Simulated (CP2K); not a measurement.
**Energy of RuN along an even scaling of the cell**

System: RuN (2 atoms in the cell).
Method: Kohn-Sham DFT of a periodic cell, PBE, GTH-PBE with UZH-TZVP basis, no spin polarisation (CP2K 2026.2).

The 6 runs differ only in the geometry, by an even scaling of the cell at fixed fractional positions. The structure derives from a Materials Project entry.

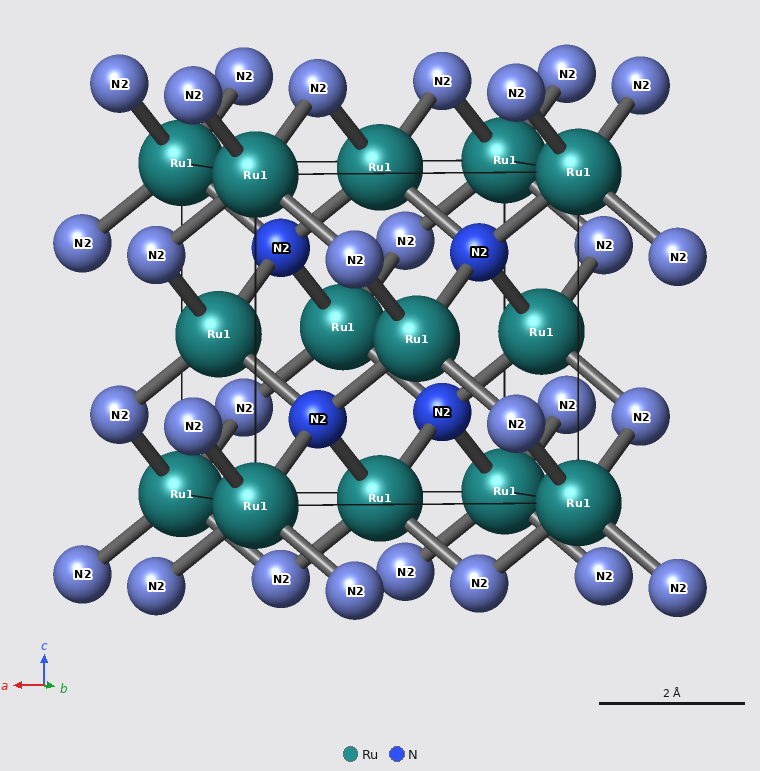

Figure 1. The structure of run 4 (ball-and-stick view of the cell 4 times as large as that of the calculation, set on its symmetry axes, seen at an oblique angle; neighbours outside the cell are drawn fainter; atoms are numbered from 1 in the order of the input).

**Input of run 4**
```
&GLOBAL
  PROJECT run_eos
  RUN_TYPE ENERGY_FORCE
  PRINT_LEVEL LOW
&END GLOBAL
&FORCE_EVAL
  METHOD QS
  STRESS_TENSOR ANALYTICAL
  &DFT
    BASIS_SET_FILE_NAME BASIS_MOLOPT_UZH
    POTENTIAL_FILE_NAME POTENTIAL_UZH
    WFN_RESTART_FILE_NAME previous-RESTART.kp
    &MGRID
      CUTOFF 450
      REL_CUTOFF 60
      NGRIDS 5
    &END MGRID
    &QS
      METHOD GPW
      EPS_DEFAULT 1.0E-10
    &END QS
    &KPOINTS
      SCHEME MONKHORST-PACK 10 10 10
      GAMMA_CENTERED T
      SYMMETRY T
      SYMMETRY_BACKEND SPGLIB
    &END KPOINTS
    &SCF
      SCF_GUESS RESTART
      EPS_SCF 1.0E-6
      MAX_SCF 100
      ADDED_MOS 13
      CHOLESKY OFF
      EPS_EIGVAL 1.0E-7
      &DIAGONALIZATION ON
        ALGORITHM STANDARD
      &END DIAGONALIZATION
      &MIXING ON
        METHOD BROYDEN_MIXING
        ALPHA 0.4
        BETA 1.5
        NBUFFER 8
      &END MIXING
      &SMEAR ON
        METHOD FERMI_DIRAC
        ELECTRONIC_TEMPERATURE 580.23
      &END SMEAR
    &END SCF
    &XC
      &XC_FUNCTIONAL PBE
      &END XC_FUNCTIONAL
    &END XC
    &PRINT
      &KPOINTS ON
      &END KPOINTS
      &MULLIKEN ON
      &END MULLIKEN
      &MO ON
        ENERGIES T
        OCCUPATION_NUMBERS T
        &EACH
          QS_SCF 0
        &END EACH
        ADD_LAST NUMERIC
      &END MO
    &END PRINT
  &END DFT
  &SUBSYS
    &CELL
      A 3.2488034221 0.0000000000 0.0000000000
      B 1.6244017111 2.8135462955 0.0000000000
      C 1.6244017111 0.9378487652 2.6526368863
      PERIODIC XYZ
    &END CELL
    &COORD
      Ru  0.0000000000 0.0000000000 0.0000000000
      N   1.6244017111 0.9378487652 0.6631592216
    &END COORD
    &KIND Ru
      BASIS_SET TZVP-MOLOPT-PBE-GTH-q16
      POTENTIAL GTH-PBE-q16
    &END KIND
    &KIND N
      BASIS_SET TZVP-MOLOPT-PBE-GTH-q5
      POTENTIAL GTH-PBE-q5
    &END KIND
    &PRINT
      &ATOMIC_COORDINATES ON
      &END ATOMIC_COORDINATES
      &CELL ON
      &END CELL
      &SYMMETRY ON
      &END SYMMETRY
    &END PRINT
  &END SUBSYS
  &PRINT
    &FORCES ON
    &END FORCES
    &STRESS_TENSOR ON
    &END STRESS_TENSOR
  &END PRINT
&END FORCE_EVAL
```

Command:
```bash
OMP_NUM_THREADS=1 cp2k.psmp -i run_eos.inp -o run_eos.out
```

Lattice vectors (Å) and fractional positions of run 4:
```
   3.248803    0.000000    0.000000
   1.624402    2.813546    0.000000
   1.624402    0.937849    2.652637
Ru  0.000000  0.000000  0.000000
N   0.250000  0.250000  0.250000
```

Run 5 differs from it as follows:
```diff
-      A 3.2488034221 0.0000000000 0.0000000000
-      B 1.6244017111 2.8135462955 0.0000000000
-      C 1.6244017111 0.9378487652 2.6526368863
+      A 3.2699001394 0.0000000000 0.0000000000
+      B 1.6349500697 2.8318165886 0.0000000000
+      C 1.6349500697 0.9439388629 2.6698622838
-      N   1.6244017111 0.9378487652 0.6631592216
+      N   1.6349500697 0.9439388629 0.6674655710
```

**Results, with one run withheld**

| run | volume per atom (Å³) | free energy per atom, from the lowest run given (meV) | pressure (GPa) |
| --- | --- | --- | --- |
| 1 | 11.173 | 34.62 | 18.43 |
| 2 | 11.410 | 12.48 | 11.55 |
| 3 | 11.648 | 0.00 | 5.39 |
| 4 | 12.123 | 0.05 | −5.03 |
| 5 | 12.361 | ? | ? |
| 6 | 12.599 | 27.77 | −13.34 |

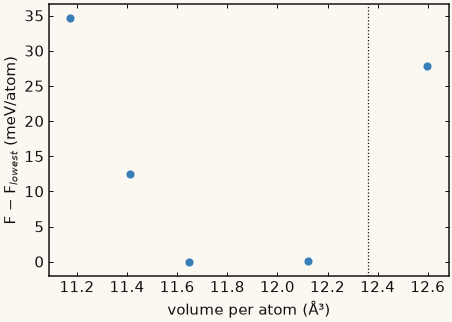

Figure 2. Free energy per atom of the runs given; the dotted line marks run 5.

Estimate the energy of run 5 from the others.

A cubic polynomial in V^(−2/3) (the Birch–Murnaghan form), fitted to the 5 runs given, misses them by at most 0.01 meV per atom. With x = V^(−2/3) − 0.19324 Å⁻², it reads F = −3.0226 + 1384.2 x + 5.928e+05 x² + 1.137e+06 x³ (meV per atom). At run 5 it gives 10.84 meV per atom, and the run itself gives 10.83. The slope of the fit gives a pressure −dF/dV of −9.41 GPa there, and the run prints −9.42 GPa. The fit has its minimum at 11.880 Å³ per atom, where V d²F/dV² gives 260 GPa: the bulk modulus at this level, since symmetry fixes the shape and the positions.

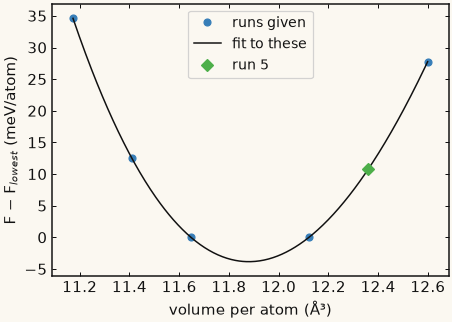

Figure 3. The fit and the withheld run.

**Some lines of the output (run 5)**
```
[...]
 CELL| Volume [angstrom^3]:                                            24.722277
 CELL_REF| Volume [angstrom^3]:                                        24.722277
                        Smear method:                                FERMI_DIRAC
  Step     Update method      Time    Convergence         Total energy    Change
  Fermi energy:                                                 0.45127543080033
  Total energy:                                              -104.13456315178655
  Total energy (extrapolated to T->0):                       -104.13432036872400
 MO| E(Fermi):            0.451275 a.u.         12.279829 eV
```

Notes: The cell holds an odd number of electrons but the run has no spin polarisation, so it comes out as a metal.

Cost: 6 timed runs behind this (PBE single point; inputs of 2 atoms) needed 67 to 77 s of wall time each (median 74 s), on one thread of Arm Neoverse V1. The hosts were shared with other jobs.
